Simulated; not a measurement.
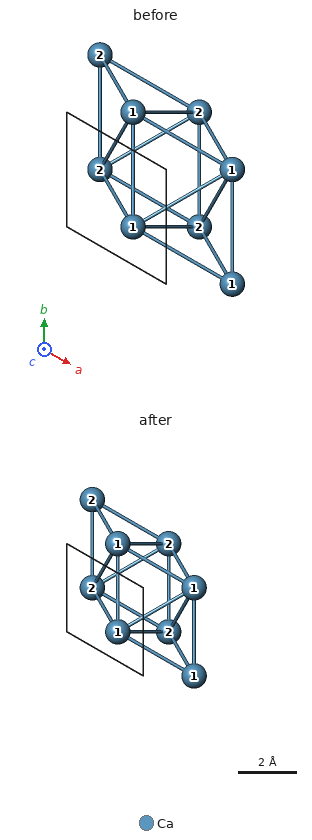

The structure of solid Ca (set up in P6_3/mmc) before (top) and after (bottom) a relaxation, at one scale.

A ball-and-stick model of the cell of the calculation, repeated 2 × 2 × 1 with one cell outlined, seen along the c axis.

The run lets cell and atoms move.

The calculation used an electronic-structure code, Kohn-Sham DFT of a periodic cell, PBEsol, built-in PAW.

Input file:
```yaml
crystal:
  lattice:
    - [3.98, 0.0, 0.0]
    - [-1.99, 3.4467811071, 0.0]
    - [0.0, 0.0, 6.52]
  atoms:
    - { symbol: Ca, position: [0.6666666667, 0.3333333333, 0.75] }
    - { symbol: Ca, position: [0.3333333333, 0.6666666667, 0.25] }
hamiltonian:
  xc: pbesol
  pseudopotentials: { kind: paw }
kpoints:
  mp_grid: { grid: [8, 8, 4] }
scf:
  occupations: { method: fermi_dirac, width: 0.05 }
output:
  forces: true
  stress: true
  eigenvalues: true
relax:
  f_tol: 0.01
  max_steps: 40
  cell: { stress_tol: 0.05, p_target: 30.0 }
```

Launched with:
```bash
dft run input.yaml --threads 2 --pin off --max-ram 5632MiB --backend cpu --events-out ev --progress --plain --runs-dir out
```

What changed between the two?

Answer. The energy rises by 1211 meV per atom in 8 accepted moves (9 points after the start). With the target pressure of 30 GPa, the enthalpy E + pV changes by −3251 meV per atom. All forces vanish by symmetry, so only the cell relaxes. Pressure: −1.43 GPa at the start and 30.00 GPa at the end. At 1 point the geometry stayed and the basis and grid were re-selected for the new cell (energy shift of 0.1 meV per atom at most each time). The atoms keep their places relative to the cell (all moves are under 0.005 Å). The volume changes by −53.3 %, with a = b 3.980 → 3.060 Å (−23.1 %), c 6.520 → 5.152 Å (−21.0 %). Near-neighbour distances that change, for instance: Ca1–Ca1 3.980 → 3.060 Å, Ca1–Ca2 3.988 → 3.124 Å. The space group stays P6_3/mmc (No. 194). Cost: 8.1 s on 2 threads of Arm Neoverse V2, on a shared host, peak memory 0.33 GiB.
